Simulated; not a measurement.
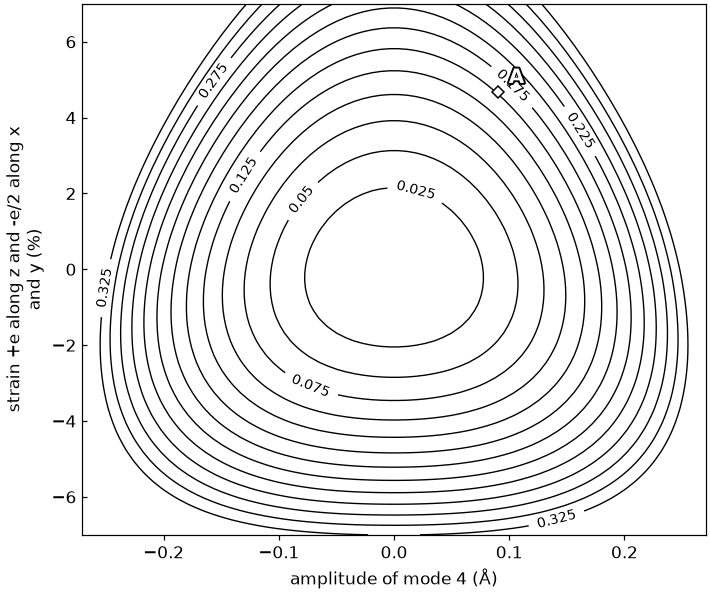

TaN (Fm-3m, No. 225; 2 atoms in the cell). The energy is mapped over a normal mode and a strain (zone-centre modes of the 2-atom cell of this scan) (x, y and z along the cube axes). Coordinates scanned: (1) amplitude of mode 4 (384 cm⁻¹), largest displacement in the unstrained cell; (2) strain +e along z and -e/2 along x and y. Nothing is relaxed (the pattern is fixed in fractional coordinates). Grid: 7 × 7 points; 28 points were computed and 21 follow by symmetry. Points are written as (first, second). Energies are in eV per cell, from the lowest grid point. Theory: DFT PBE, scalar-relativistic, plane waves, PAW. Settings: cutoff 520 eV, k-mesh 18×18×18, gaussian smearing 0.15 eV, no spin polarisation.

The picture shows contour lines labelled in eV (none above 0.325), the point A. Between grid points the surface is interpolated.

Is A at rest? If not, where is it pushed?

A, at (0.09 Å, 4.67 %), is not a stationary point. The computed force is 1.1 eV for each Å towards smaller values of the first coordinate and 0.042 eV for each 1 % towards smaller values of the second coordinate.

PAW datasets: the set soft_1.

The run behind this (2 atoms in its input) took 11 min of wall time on one thread of Intel Xeon Platinum 8259CL (Skylake/Cascade Lake). The command was `dft run input.yaml --threads 1 --pin off --max-ram 2048MiB --backend cpu --events-out ev --progress --plain --runs-dir out`. The host was shared, and the program was a development build.
